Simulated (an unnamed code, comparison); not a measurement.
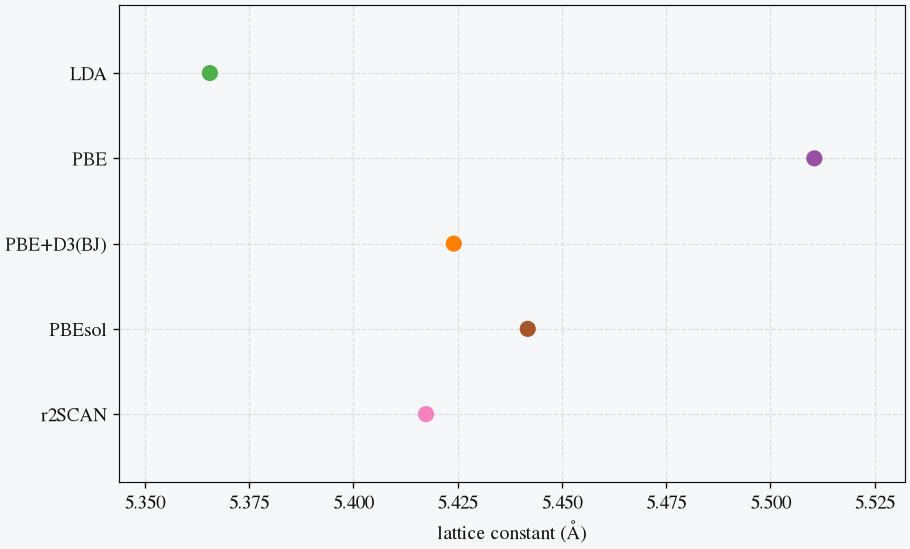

The plot gives the lattice constant c (P3_121, standard setting, hexagonal axes) of SiO₂ (quartz), space group P3_121 (No. 152) by several levels of theory; the measured value is left out.

Computed with the unnamed code: density functional and related methods for the ideal system with static nuclei, beside a published experiment.

The measurement: Guinier-Hagg X-ray powder diffraction; quartz mixed with Si internal standard.

Settings: LDA: 420 eV, k mesh 6×6×4, own relaxed cell; PBE: 420 eV, k mesh 6×6×4, own relaxed cell; PBE+D3(BJ): 420 eV, k mesh 6×6×4, own relaxed cell; PBEsol: 420 eV, k mesh 6×6×4, own relaxed cell; r2SCAN: 500 eV, k mesh 6×6×4, own relaxed cell.

> What does the experiment give, and which level comes nearest?

The measured value is 5.4033 ± 0.0006 Å. Nearest: r2SCAN. From nearest to farthest: r2SCAN 5.417 (+0.3 %); PBE+D3(BJ) 5.424 (+0.4 %); LDA 5.366 (−0.7 %); PBEsol 5.442 (+0.7 %); PBE 5.511 (+2.0 %) (values in Å). The measurement lies within the span of the levels: LDA falls short and PBE overshoots, the usual pattern of over- and underbinding.

Keep in mind: about the measurement: Camera calibration test; angle scale set by silicon standard lines; about the measurement and the calculation: same cell edge of alpha-quartz; measured on a powder, presumably at room temperature, against static nuclei; runs made as convergence tests (coarser mesh, lower cutoff, thinner slab) are left out here.

Notes kept with the whole set of runs made for this paper; some concern runs or levels that aren't shown here:
- Warning in the output of PBE, cutoff lowered to 240 eV probe on 6×6×4, PBE, cutoff lowered to 240 eV prerelax on 6×6×4, PBE, cutoff lowered to 240 eV relax on 6×6×4, PBE, cutoff lowered to 240 eV tight on 6×6×4: Warning: basis.ecutwfc = 240 eV is below the records' recommended 420 eV, and the density's cutoff is lower with it unless basis.ecutrho_ratio is high enough to keep the records' density cutoff: compare with a run at a higher cutoff
- The levels marked 'coarse k mesh' or 'cutoff lowered' are unconverged on purpose, to show what the saving costs.
- The runs used are flagged as follows: the cutoff lies below the one recommended for the datasets (PBE, cutoff lowered to 240 eV probe on 6×6×4, PBE, cutoff lowered to 240 eV prerelax on 6×6×4, PBE, cutoff lowered to 240 eV relax on 6×6×4, PBE, cutoff lowered to 240 eV tight on 6×6×4).

Time and hardware: 15 of the runs behind this (unnamed code; inputs of 9 atoms) took 2.4 s to 1.9 min of wall time each (median 23 s), on 1 to 4 threads of Arm Neoverse V1 or Arm Neoverse V2. For example: PBEsol single point, 2.4 s on 4 threads; r2SCAN single point, 5.6 s on 4 threads; PBEsol cell relaxation (2 runs), 15 to 23 s each on 4 threads; PBE+D3(BJ) cell relaxation, 24 s on 4 threads; r2SCAN cell relaxation, 33 s on 4 threads; PBE cell relaxation (6 runs), 20 s to 1.9 min each on 1 to 4 threads. Launch command of the longest: `dft run input.yaml --threads 1 --pin off --max-ram 2560MiB --backend cpu --events-out ev --progress --plain --runs-dir out`. Each time covers all that its run computed. The hosts were shared, and the unnamed code was a development build.
